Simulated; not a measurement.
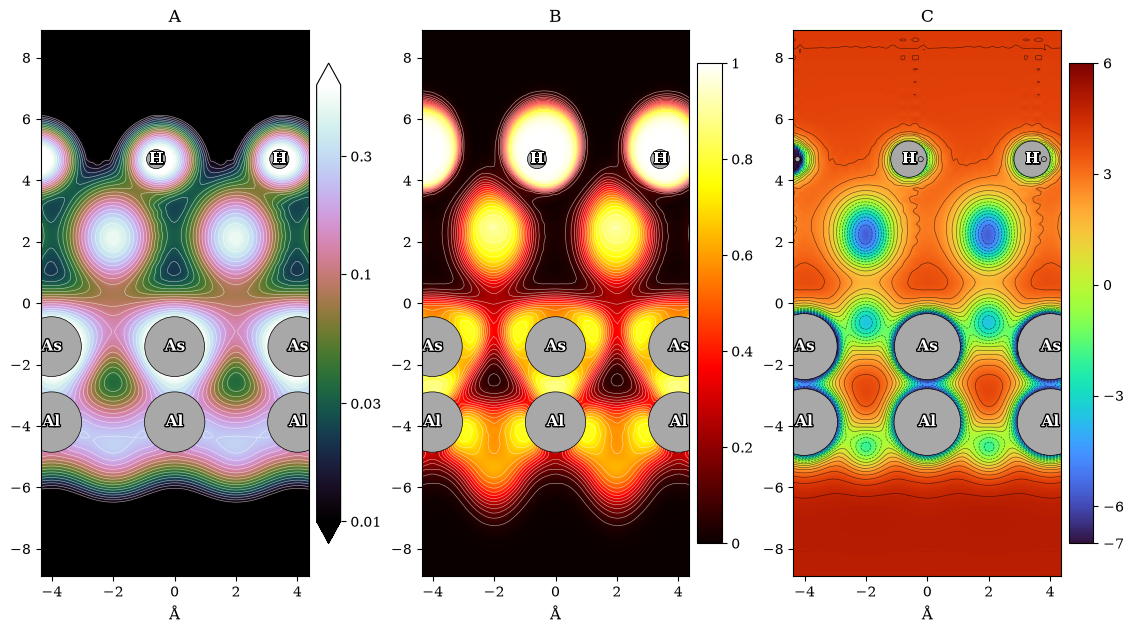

Al3As3H2 (slab): 3 fields on the (100) plane of the calculation cell, a cut from vacuum to vacuum, with unlabelled colour scales. Grey discs cover the atomic cores.

Relaxed with some atoms or directions held in place (force components of up to 0.5 eV/Å remain).

Theory: DFT PBEsol, scalar-relativistic, plane waves, PAW.

```
CELL_PARAMETERS angstrom
4.01255 0.00000 0.00000
-2.00627 3.47497 0.00000
0.00000 0.00000 26.37152
ATOMIC_POSITIONS crystal
As 0.00000 0.00000 0.32232
Al 0.33333 0.66667 0.35338
As 0.33333 0.66667 0.44655
Al 0.66632 0.33364 0.47533
As 0.66907 0.33149 0.57189
Al 0.00283 0.99782 0.59840
H 0.50158 0.69683 0.67809
H 0.30720 0.50322 0.67813
```

Match the panels to the quantities (electron localisation function, electrostatic potential energy of an electron and valence pseudo-density).

Answer. Panel A: valence pseudo-density. Panel B: electron localisation function. Panel C: electrostatic potential energy of an electron (low next to the atoms, rising into the space between them).

Timing: the PBEsol relaxation behind this (8 atoms in its input) needed 3.2 min on 4 threads of Intel Xeon Platinum 8259CL (Skylake/Cascade Lake), with a peak memory of 1.1 GiB. The host was shared, and the program was a development build.
